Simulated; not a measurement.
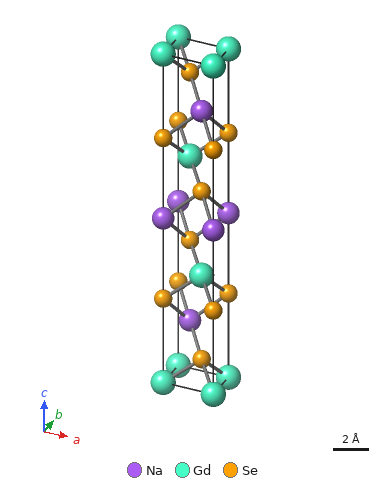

View slightly off an axis, drawn as a ball-and-stick model. The wireframe shows the conventional unit cell.

Connected in the drawing: Gd–Se up to 3.46 Å, Na–Se up to 3.62 Å (cut-off distances).

### Find the formula by counting the atoms in the cell.

NaGdSe$_{2}$. The cell holds 3 Na, 3 Gd, 6 Se, counting shared atoms by their share.

### What is the Hermann-Mauguin symbol of the space group?

R-3m (No. 166), with Na on 3b, Gd on 3a and Se on 6c.

### How far does the bonding extend?

With all bonds counted the structure is a three-dimensional framework. Leaving out the bonds to Na, what remains is GdSe2 layers parallel to (001).

Provenance: a structure listed in the Materials Project. The cell was then strained or its atoms displaced on purpose. It was the input of a calculation with the program.

At this level of theory the cell isn't at rest (compressed, at 11 GPa and force components up to 0.6 eV/Å), so its distances can differ from those at equilibrium, the more so the softer the solid.

Time and hardware: the run behind this (4 atoms in its input) took 8.8 s on 2 threads of AMD EPYC 9R45 (Zen 5), with a peak memory of 0.59 GiB. Command: `dft run input.yaml --threads 2 --pin off --max-ram 6144MiB --backend cpu --events-out ev --progress --plain --runs-dir out`. The host was shared, and the program was a development build.
